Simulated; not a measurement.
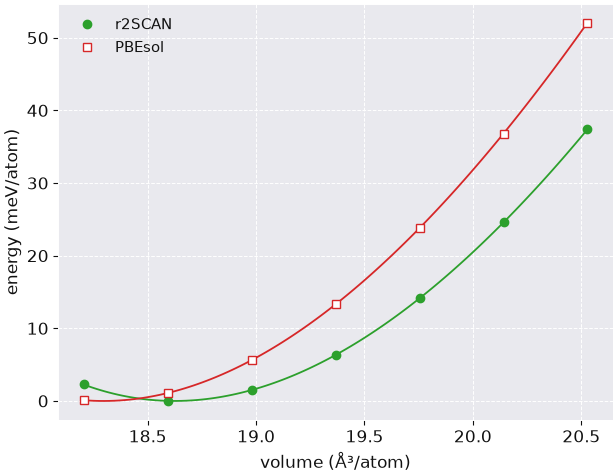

Calculation: all-electron LAPW DFT, no spin polarisation; energies at scaled volumes of the given cell, shape and fractions fixed, counted from the fit's minimum, third-order Birch-Murnaghan fit. All runs: no spin polarisation.

```csv
setting,value
k mesh,10×10×10
occupations,Fermi–Dirac
smearing width,0.05 eV
potentials,"all electron LAPW, scalar relativistic"
```

Figure. Energy against volume, with one curve for each functional, for GaAs (space group Imm2).

The fitted equilibrium volumes, smallest first, are PBEsol 18.296, r2SCAN 18.624 Å³/atom. The fitted bulk moduli, smallest first, are r2SCAN 73.6, PBEsol 75.4 GPa.

Keep in mind: shape and atomic fractions are frozen while scaling, which makes layered, chain and framework solids too stiff.

Wall times with 2 atoms in the input: PBEsol equation of state, 13 min; r2SCAN equation of state, 14 min. They ran on one thread of Arm Neoverse N1. Each time covers all that its run computed. The hosts were shared, so the times are rough. The program was a development build.
